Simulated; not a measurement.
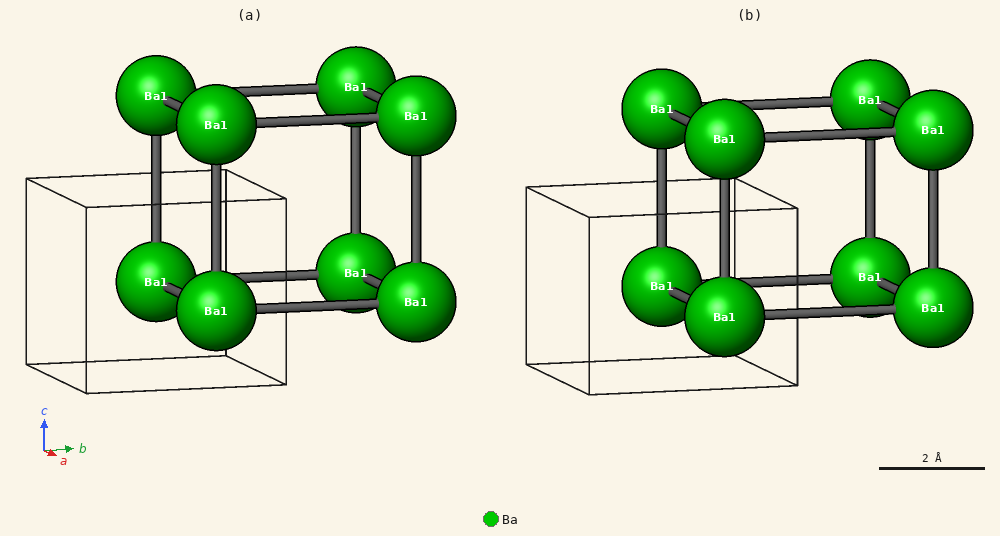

Left: a symmetric starting cell of Ba. Right: the same structure after one change, at the same scale. A ball-and-stick model of the cell of the calculation, repeated 2 × 2 × 2 with one cell outlined, seen slightly off an axis.

All numbers below come from DFT PBE, scalar-relativistic, plane waves, PAW. Set-up: plane-wave cutoff 420 eV; k-point mesh 10 × 10 × 10; occupations gaussian; smearing width 0.1 eV; no spin polarisation.

Question: What was changed?

Answer: The cell is strained by −4.6 % along c and +4.4 % across it (volume +3.9 %), the atoms keeping their fractional coordinates. No relaxation follows. The starting cell wasn't computed here and needn't be at equilibrium, so pressure and forces aren't due to the change alone.

Question: What does the change do?

Answer: The pressure is 0.5 GPa (not all of it need come from the change, since the unchanged cell can be under pressure at this level too). The principal stresses (compression positive) are 5.4 GPa along c and −1.9 GPa across it. All forces vanish by symmetry. Some distances before and after: Ba–Ba 4.000 → 4.174 Å, Ba–Ba 3.606 → 3.439 Å. The space group stays P4/mmm (No. 123).

The PBE single point behind this took 9.4 s of wall time on one thread (processor not recorded). Command: `dft run input.yaml --threads 1 --pin off --max-ram 1331MiB --backend cpu --events-out ev --progress --plain --runs-dir out`. The program was a development build.
